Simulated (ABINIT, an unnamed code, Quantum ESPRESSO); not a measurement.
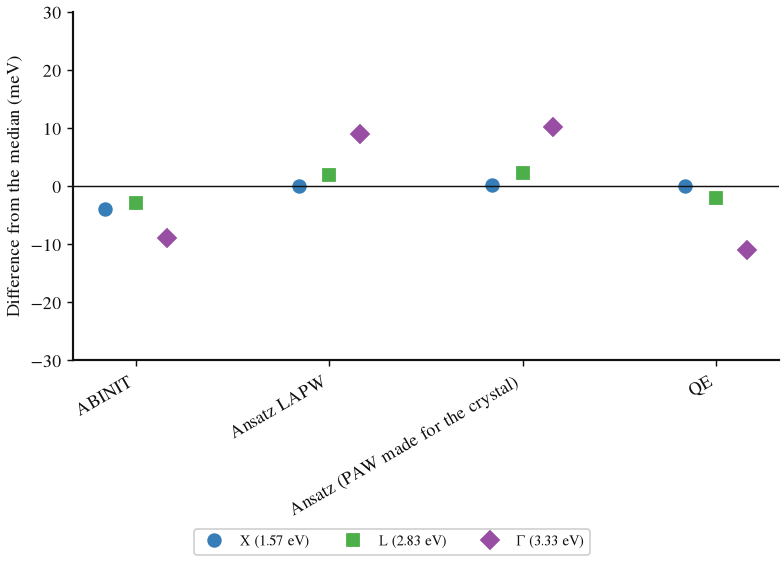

Lowest conduction level at each named k point, counted from the valence-band top at Γ, for zincblende AlP, space group F-43m (No. 216), 2 atoms in the primitive cell; cubic a = 5.451 Å. Four runs by three programs used PBE (no spin polarisation, no spin-orbit coupling) on the same cell and 6×6×6 k mesh. The plot shows each result less the median of the plane-wave and all-electron runs, which the legend gives.

### What spread should one expect between these programs?

The plane-wave and all-electron programs (unnamed-code LAPW, ABINIT, the unnamed code (PAW made for the crystal) and Quantum ESPRESSO) agree within 22 meV at these points; their potentials differ as well, also in the shells treated as valence.

| program | kind | valence electrons | X (eV) | L (eV) | Γ (eV) |
| --- | --- | --- | --- | --- | --- |
| ABINIT | plane waves | 8 | 1.564 | 2.826 | 3.324 |
| unnamed-code LAPW | all-electron | – | 1.568 | 2.831 | 3.342 |
| unnamed code (PAW made for the crystal) | all-electron | – | 1.569 | 2.831 | 3.343 |
| Quantum ESPRESSO | plane waves | 16 | 1.568 | 2.827 | 3.322 |

Settings. PseudoDojo NC SR PBE v0.4.1 standard, 435 eV cutoff, Fermi-Dirac smearing of 0.05 eV (ABINIT). all-electron LAPW, Fermi-Dirac smearing of 0.06 eV (unnamed code). PAW data sets made for the crystal, Fermi-Dirac smearing of 0.05 eV (unnamed code). SG15 PBE 1.2, 1020 eV cutoff, Fermi-Dirac smearing of 0.05 eV (Quantum ESPRESSO).

LDA, GGA and most meta-GGA functionals understate gaps.

Wall time of the runs with 2 atoms in the input: PBE single point in the unnamed code (2 runs), 1.9 to 2.3 s each on one thread of Arm Neoverse V2. The times give a sense of scale. The hosts were shared with other jobs. The unnamed code was a development build. The version of Quantum ESPRESSO was 7.5.
